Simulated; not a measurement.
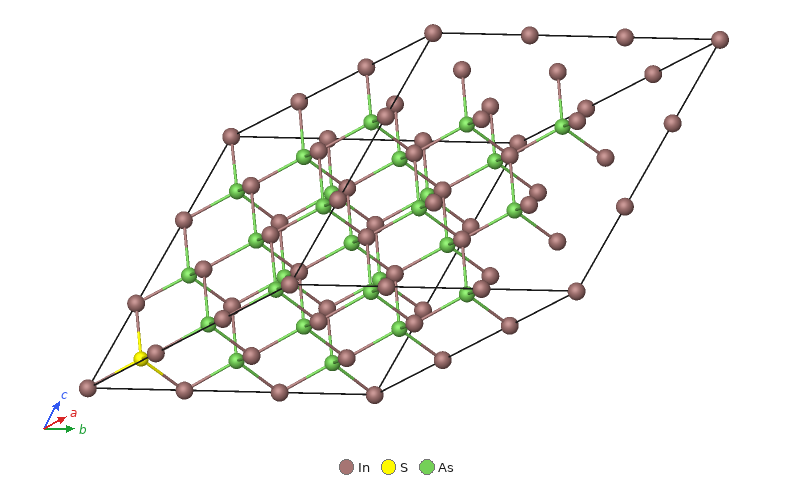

Drawn in the ball-and-stick manner and seen from a general direction. The wireframe shows the simulation cell.

- The stoichiometry is In27As26S.
- The lattice is face-centred cubic and the space group F-43m (No. 216).
- It has 54 atoms to the cell (27 In, 26 As, 1 S).
- Each S has four In in a tetrahedral arrangement. Each As atom has four In in a tetrahedral arrangement around it.
- By contacts within bonding range, the coordination numbers are In 4.
- The bonds build a three-dimensional framework.

Starting structure: a structure as deposited in the Crystallography Open Database, repeated into a supercell with a point defect put in. The atoms were relaxed in a fixed cell with the program, DFT, PBE, plane-wave PAW, scalar-relativistic.

At this level of theory the cell isn't at rest (compressed, at 4 GPa), so its distances can differ from those at equilibrium, the more so the softer the solid.

A run of the calculation behind this (54 atoms in its input) took 4.1 min (wall time) on 4 threads of Arm Neoverse V1, with a peak memory of 6.1 GiB. The host was shared with other jobs. The program was a development build.
